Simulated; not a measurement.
Input

```
crystal:
  lattice:
    - [3.378185, 0.0, 0.0]
    - [0.0, 3.378185, 0.0]
    - [0.0, 0.0, 3.55261]
  atoms:
    - { symbol: Li, position: [0.0, 0.0, 0.0] }
    - { symbol: Mg, position: [0.5, 0.5, 0.5] }
basis:
  ecutwfc: 420
  fft_grid_basis: typed
kpoints:
  mp_grid: { grid: [10, 10, 10] }
hamiltonian:
  xc: lda
  pseudopotentials: { kind: paw }
scf:
  occupations: { method: gaussian, width: 0.05 }
output:
  forces: true
  stress: true
  eigenvalues: true
  bader: true
  write_density: true
  volumetric_format: npy
  elf: true
```

Launched as:

```sh
dft run input.yaml --threads 1 --pin off --max-ram 2560MiB --backend cpu --events-out ev --progress --plain --runs-dir out
```

The picture shows the conventional cell (a = 3.38 Å, b = 3.38 Å, c = 3.55 Å, α = 90.00°, β = 90.00°, γ = 90.00°).

Space group P4/mmm. The cell comes from a database of computed structures, not from a measurement.

These are results of an electronic-structure code, DFT LDA, scalar-relativistic, plane waves, PAW, not measurements.

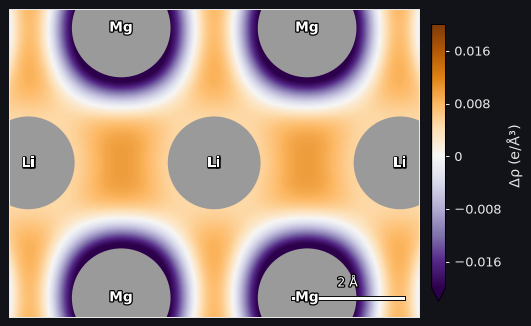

LiMg. Deformation density (self-consistent density less superposed neutral spherical atoms): a map on the (101̄) plane of the conventional cell, with grey discs over the atomic cores. Cores are masked to 0.8 Å (Li) and 0.9 Å (Mg).

Core electrons are frozen (PAW), so the fields are smoothed inside the atomic spheres.

### What does the deformation density say about the bonding?

Li–Mg (2.98 Å): Δρ is about zero at the midpoint. Mg–Mg (3.38 Å): Δρ is +0.007 e/Å³ at the midpoint. Over the whole cell, outside the masked cores, the largest gain, 0.011 e/Å³, lies 1.8 Å from a lithium nucleus and 2.4 Å from a magnesium one, and the largest loss lies at the edge of the masked core of Mg. The rearranged charge, half the integral of |Δρ|, is about 0.09 e an atom.

Run time: 16 s on 1 thread of Arm Neoverse N1 (shared host), peak memory 0.31 GiB.
